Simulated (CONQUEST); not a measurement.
## Run report: ZrSe2, converge calculation (part 1 of 2)

The run: converge calculation of ZrSe2 (P-3m1, 162 atoms in the cell). Method and program: Kohn-Sham DFT of a periodic cell, PBE, PseudoDojo NC PBE, no spin polarisation (CONQUEST 1.3).

The structure derives from an entry of the Crystallography Open Database. It belongs to a series of runs on one base structure; here: supercell = 3.

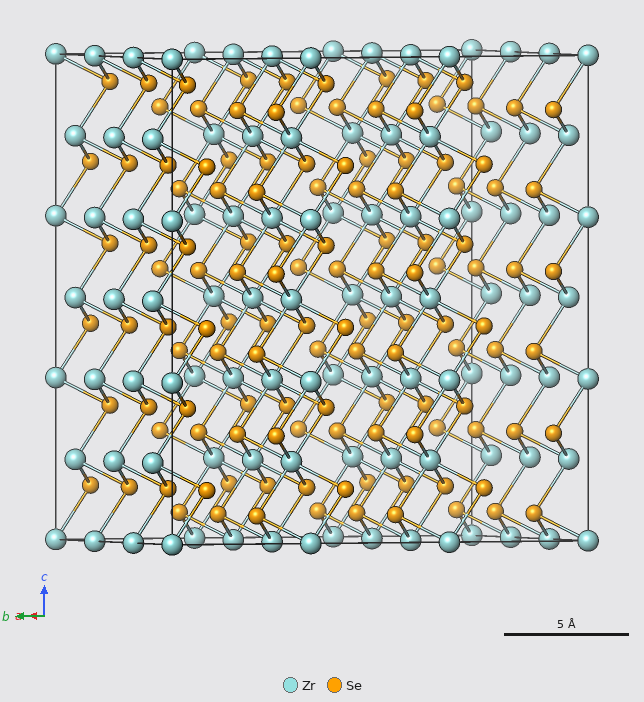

Fig. 1: The input geometry (ball-and-stick view of the cell of the calculation, seen at an oblique angle).

Summary

| quantity | value |
| --- | --- |
| outcome | converged |
| space group (tolerance 0.01 Å) | P-3m1 (164) |
| electrons treated | 2376.002 |
| free energy | −430706.8546 eV |
| Fermi energy of the self-consistent step | −5.171 eV |
| gap on the k-point mesh | 0.19 eV |
| pressure | 3.90 GPa |
| largest force (length of the vector) | 0.570 eV/Å |
| hardware | 1 thread of Intel Xeon @ 2.80GHz (Skylake/Cascade Lake), 24 GiB of memory available, shared host |

Remarks

Settings noted for this run: supercell = 3. The settings depart from the standard set-up of this series, which can bear on the numbers. Points of doubt noted for this run: small atomic basis.

Input file
```
IO.Title ZrSe2
IO.Coordinates coords.dat
IO.FractionalAtomicCoords T
IO.Iprint 2
IO.Iprint_init 1
General.NumberOfSpecies 2
General.PseudopotentialType hamann
AtomMove.TypeOfRun static
AtomMove.FullStress T
Grid.GridCutoff 120
DM.SolutionMethod diagon
Diag.MPMesh T
Diag.GammaCentred T
Diag.MPMeshX 1
Diag.MPMeshY 1
Diag.MPMeshZ 1
Diag.kT 0.00183747
minE.SCTolerance 1e-6
SC.MaxIters 100
IO.AtomChargeOutput T
SC.KerkerPreCondition T
SC.KerkerFactor 0.3
SC.LinearMixingFactor 0.3
%block ChemicalSpeciesLabel
1 91.220 Zr
2 78.960 Se
%endblock
```

Run as:
```bash
OMP_NUM_THREADS=1 Conquest
```

Output
```
Simulation cell dimensions:    21.5315 a0 x    35.1036 a0 x    37.2937 a0

      Atomic coordinates (a0)
         Atom         X         Y         Z  Species
            1    0.0000    0.0000    0.0000        1
            2    0.0000    0.0000   12.4312        1
            3    0.0000    0.0000   24.8625        1
            4    0.0000   11.7012    0.0000        1
            5    0.0000   11.7012   12.4312        1
            6    0.0000   11.7012   24.8625        1
            7    0.0000   23.4024    0.0000        1
            8    0.0000   23.4024   12.4312        1
            9    0.0000   23.4024   24.8625        1
           10    3.5886    0.0000    6.2156        1
           11    3.5886    0.0000   18.6469        1
           12    3.5886    0.0000   31.0781        1
           13    3.5886   11.7012    6.2156        1
           14    3.5886   11.7012   18.6469        1
           15    3.5886   11.7012   31.0781        1
           16    3.5886   23.4024    6.2156        1
           17    3.5886   23.4024   18.6469        1
           18    3.5886   23.4024   31.0781        1
           19    7.1772    0.0000    0.0000        1
           20    7.1772    0.0000   12.4312        1
           21    7.1772    0.0000   24.8625        1
           22    7.1772   11.7012    0.0000        1
           23    7.1772   11.7012   12.4312        1
           24    7.1772   11.7012   24.8625        1
           25    7.1772   23.4024    0.0000        1
           26    7.1772   23.4024   12.4312        1
           27    7.1772   23.4024   24.8625        1
           28   10.7658    0.0000    6.2156        1
           29   10.7658    0.0000   18.6469        1
           30   10.7658    0.0000   31.0781        1
           31   10.7658   11.7012    6.2156        1
           32   10.7658   11.7012   18.6469        1
           33   10.7658   11.7012   31.0781        1
           34   10.7658   23.4024    6.2156        1
           35   10.7658   23.4024   18.6469        1
           36   10.7658   23.4024   31.0781        1
           37   14.3544    0.0000    0.0000        1
           38   14.3544    0.0000   12.4312        1
           39   14.3544    0.0000   24.8625        1
           40   14.3544   11.7012    0.0000        1
           41   14.3544   11.7012   12.4312        1
           42   14.3544   11.7012   24.8625        1
           43   14.3544   23.4024    0.0000        1
           44   14.3544   23.4024   12.4312        1
           45   14.3544   23.4024   24.8625        1
           46   17.9429    0.0000    6.2156        1
           47   17.9429    0.0000   18.6469        1
           48   17.9429    0.0000   31.0781        1
           49   17.9429   11.7012    6.2156        1
           50   17.9429   11.7012   18.6469        1
           51   17.9429   11.7012   31.0781        1
           52   17.9429   23.4024    6.2156        1
           53   17.9429   23.4024   18.6469        1
           54   17.9429   23.4024   31.0781        1
           55    0.0000    8.7759    4.1437        2
           56    0.0000    8.7759   16.5750        2
           57    0.0000    8.7759   29.0062        2
           58    0.0000   20.4771    4.1437        2
           59    0.0000   20.4771   16.5750        2
           60    0.0000   20.4771   29.0062        2
           61    0.0000   32.1783    4.1437        2
           62    0.0000   32.1783   16.5750        2
           63    0.0000   32.1783   29.0062        2
           64    3.5886    8.7759   10.3594        2
           65    3.5886    8.7759   22.7906        2
           66    3.5886    8.7759   35.2218        2
           67    3.5886   20.4771   10.3594        2
           68    3.5886   20.4771   22.7906        2
           69    3.5886   20.4771   35.2218        2
           70    3.5886   32.1783   10.3594        2
           71    3.5886   32.1783   22.7906        2
           72    3.5886   32.1783   35.2218        2
           73    7.1772    8.7759    4.1437        2
           74    7.1772    8.7759   16.5750        2
           75    7.1772    8.7759   29.0062        2
           76    7.1772   20.4771    4.1437        2
           77    7.1772   20.4771   16.5750        2
           78    7.1772   20.4771   29.0062        2
           79    7.1772   32.1783    4.1437        2
           80    7.1772   32.1783   16.5750        2
           81    7.1772   32.1783   29.0062        2
           82   10.7658    8.7759   10.3594        2
           83   10.7658    8.7759   22.7906        2
           84   10.7658    8.7759   35.2218        2
           85   10.7658   20.4771   10.3594        2
           86   10.7658   20.4771   22.7906        2
           87   10.7658   20.4771   35.2218        2
           88   10.7658   32.1783   10.3594        2
           89   10.7658   32.1783   22.7906        2
           90   10.7658   32.1783   35.2218        2
           91   14.3544    8.7759    4.1437        2
           92   14.3544    8.7759   16.5750        2
           93   14.3544    8.7759   29.0062        2
           94   14.3544   20.4771    4.1437        2
           95   14.3544   20.4771   16.5750        2
           96   14.3544   20.4771   29.0062        2
           97   14.3544   32.1783    4.1437        2
           98   14.3544   32.1783   16.5750        2
           99   14.3544   32.1783   29.0062        2
          100   17.9429    8.7759   10.3594        2
          101   17.9429    8.7759   22.7906        2
          102   17.9429    8.7759   35.2218        2
          103   17.9429   20.4771   10.3594        2
          104   17.9429   20.4771   22.7906        2
          105   17.9429   20.4771   35.2218        2
          106   17.9429   32.1783   10.3594        2
          107   17.9429   32.1783   22.7906        2
          108   17.9429   32.1783   35.2218        2
          109    0.0000    2.9253    8.2875        2
          110    0.0000    2.9253   20.7187        2
          111    0.0000    2.9253   33.1500        2
          112    0.0000   14.6265    8.2875        2
          113    0.0000   14.6265   20.7187        2
          114    0.0000   14.6265   33.1500        2
          115    0.0000   26.3277    8.2875        2
          116    0.0000   26.3277   20.7187        2
          117    0.0000   26.3277   33.1500        2
          118    3.5886    2.9253    2.0719        2
          119    3.5886    2.9253   14.5031        2
          120    3.5886    2.9253   26.9344        2
          121    3.5886   14.6265    2.0719        2
          122    3.5886   14.6265   14.5031        2
          123    3.5886   14.6265   26.9344        2
          124    3.5886   26.3277    2.0719        2
          125    3.5886   26.3277   14.5031        2
          126    3.5886   26.3277   26.9344        2
          127    7.1772    2.9253    8.2875        2
          128    7.1772    2.9253   20.7187        2
          129    7.1772    2.9253   33.1500        2
          130    7.1772   14.6265    8.2875        2
          131    7.1772   14.6265   20.7187        2
          132    7.1772   14.6265   33.1500        2
          133    7.1772   26.3277    8.2875        2
          134    7.1772   26.3277   20.7187        2
          135    7.1772   26.3277   33.1500        2
          136   10.7658    2.9253    2.0719        2
          137   10.7658    2.9253   14.5031        2
          138   10.7658    2.9253   26.9344        2
          139   10.7658   14.6265    2.0719        2
          140   10.7658   14.6265   14.5031        2
          141   10.7658   14.6265   26.9344        2
          142   10.7658   26.3277    2.0719        2
          143   10.7658   26.3277   14.5031        2
          144   10.7658   26.3277   26.9344        2
          145   14.3544    2.9253    8.2875        2
          146   14.3544    2.9253   20.7187        2
          147   14.3544    2.9253   33.1500        2
          148   14.3544   14.6265    8.2875        2
          149   14.3544   14.6265   20.7187        2
          150   14.3544   14.6265   33.1500        2
          151   14.3544   26.3277    8.2875        2
          152   14.3544   26.3277   20.7187        2
          153   14.3544   26.3277   33.1500        2
          154   17.9429    2.9253    2.0719        2
          155   17.9429    2.9253   14.5031        2
          156   17.9429    2.9253   26.9344        2
          157   17.9429   14.6265    2.0719        2
          158   17.9429   14.6265   14.5031        2
          159   17.9429   14.6265   26.9344        2
          160   17.9429   26.3277    2.0719        2
          161   17.9429   26.3277   14.5031        2
          162   17.9429   26.3277   26.9344        2

         Monkhorst-Pack mesh:   1 x   1 x   1 gamma-centred
        This calculation includes non-local pseudopotentials,
         with a maximum core radius of      8.21534024

    Job title: ZrSe2
    Job to be run: static calculation

    Ground state search:
      Support functions represented with PAO basis
      1:1 PAO to SF mapping
      Non-spin-polarised electrons
      Solving for the K matrix using diagonalisation
      Using Fermi-Dirac smearing

    Integration grid size:    108 x  180 x  192

    Integration grid spacing:  0.199 a0 x 0.195 a0 x 0.194 a0

    Number of species:  2
    --------------------------------------------------------
    |   #  mass (au)  Charge (e)  SF Rad (a0)  NSF  Label  |
    --------------------------------------------------------
    |   1     91.220      12.000        8.573   10  Zr     |
    |   2     78.960      16.000        6.579    9  Se     |
    --------------------------------------------------------
          SCF tolerance:                 0.00000100
          SCF iterations:               100

    The functional used will be GGA PBE96

           radial cut-off to be used is taken to be max PAO cut-off radius for this species:    8.215340

           greatest ang. mom. for making density from PAOs:  2

           radial cut-off to be used is taken to be max PAO cut-off radius for this species:    6.366323

           greatest ang. mom. for making density from PAOs:  2
    Minimum blocs/proc is    58320. Maximum blocs/proc is    58320
    set_atom_dens: In set_atomic_density, electrons :    2376.000000000000
 matrix_size & matrix_size_padH =         1512        1512

    Screened ion int: energy:  -11931.491975287332 Ha

    new_SC_potl: Starting.  Tolerance:  0.10000E-05

    PulayMixSC: Starting Pulay mixing, A_up =  0.300 A_dn =  0.300
    PulayMixSC: Spin non-polarised calculation.
    PulayMixSC: with Kerker preconditioning, q0 =  0.300
          Harris-Foulkes Energy            :    -15829.944896150800560 Ha
          (TS=0 as O(N) or entropic contribution is negligible)
          DFT Total Energy                 :    -15822.949511875278404 Ha
          Total number of electrons        :      2375.999999999853571
    PulayMixSC: Pulay iteration     1 residual:              0.29518E-03
          Harris-Foulkes Energy            :    -15829.395187275811622 Ha
          (TS=0 as O(N) or entropic contribution is negligible)
          DFT Total Energy                 :    -15824.459317785593157 Ha
          Total number of electrons        :      2376.000478280300740
    PulayMixSC: Pulay iteration     2 residual:              0.24084E-03
          Harris-Foulkes Energy            :    -15828.336593909265503 Ha
          GroundState Energy (E-(1/2)TS)   :    -15828.342072067300251 Ha
          Free Energy (E-TS)               :    -15828.347550225336818 Ha
          DFT Total Energy                 :    -15828.125280645941530 Ha
          Total number of electrons        :      2376.002194978613716
    PulayMixSC: Pulay iteration     3 residual:              0.73313E-04
          Harris-Foulkes Energy            :    -15828.464217158547399 Ha
          GroundState Energy (E-(1/2)TS)   :    -15828.464597911543024 Ha
          Free Energy (E-TS)               :    -15828.464978664538648 Ha
          DFT Total Energy                 :    -15827.401625482427335 Ha
          Total number of electrons        :      2376.001248908394700
    PulayMixSC: Pulay iteration     4 residual:              0.95463E-04
          Harris-Foulkes Energy            :    -15828.255173184161322 Ha
          GroundState Energy (E-(1/2)TS)   :    -15828.258633566922072 Ha
          Free Energy (E-TS)               :    -15828.262093949682821 Ha
          DFT Total Energy                 :    -15828.123862842470771 Ha
          Total number of electrons        :      2376.001569495835611
    PulayMixSC: Pulay iteration     5 residual:              0.32733E-04
          Harris-Foulkes Energy            :    -15828.203091582076013 Ha
          GroundState Energy (E-(1/2)TS)   :    -15828.205763886855493 Ha
          Free Energy (E-TS)               :    -15828.208436191633155 Ha
          DFT Total Energy                 :    -15828.131324710258923 Ha
          Total number of electrons        :      2376.001761702569183
    PulayMixSC: Pulay iteration     6 residual:              0.21111E-04
          Harris-Foulkes Energy            :    -15828.186677692809099 Ha
          GroundState Energy (E-(1/2)TS)   :    -15828.189328363045206 Ha
          Free Energy (E-TS)               :    -15828.191979033279495 Ha
          DFT Total Energy                 :    -15828.146594947196718 Ha
          Total number of electrons        :      2376.001784154668712
    PulayMixSC: Pulay iteration     7 residual:              0.18990E-04
          Harris-Foulkes Energy            :    -15828.177441146122874 Ha
          GroundState Energy (E-(1/2)TS)   :    -15828.180943452809515 Ha
          Free Energy (E-TS)               :    -15828.184445759494338 Ha
          DFT Total Energy                 :    -15828.175981202306502 Ha
```
